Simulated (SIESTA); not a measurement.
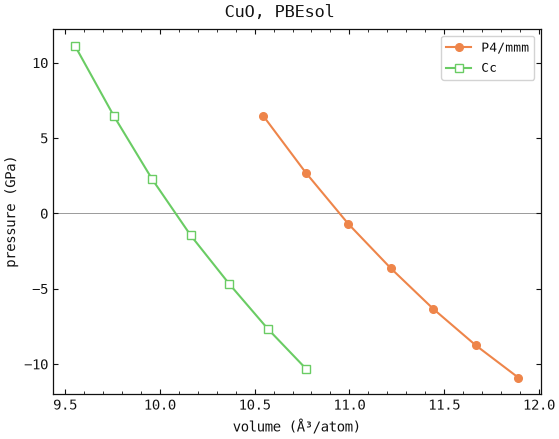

The plot gives the computed pressure against volume, with one curve for each structure, for CuO.

Calculation (SIESTA 5.4.2): DFT in numerical atomic orbitals with pseudopotentials, no spin polarisation; energies at scaled volumes of the given cell, shape and fractions fixed, counted from the fit's minimum, third-order Birch-Murnaghan fit. Level: PBEsol.

- occupations: Fermi–Dirac
- smearing width: 0.05 eV
- potentials: PseudoDojo 0.4 standard, converted to PSML, two zetas on semicore shells

Settings that differ: P4/mmm: k mesh 7×7×7; Cc: k mesh 10×10×5.

Order the curves by fitted equilibrium volume, smallest first.

Answer. Cc 10.081, P4/mmm 10.948 Å³/atom.

Order the curves by fitted bulk modulus, smallest first.

Answer. P4/mmm 158.4, Cc 181.8 GPa.

Note: mulliken charges mean little with such far-reaching orbitals; short basis over semicore shells; the atomic fractions, and in a volume scan the shape, are frozen while scaling, which makes layered, chain and framework solids too stiff.

Of two timed runs behind this (PBEsol equation of state; inputs of 4 to 6 atoms), the shorter needed 10 min of wall time and the longer 12 min, on one thread of AMD EPYC 7R43 (Zen 3) or Intel Xeon Platinum 8259CL (Skylake/Cascade Lake). The hosts were shared with other jobs, which can slow a run.
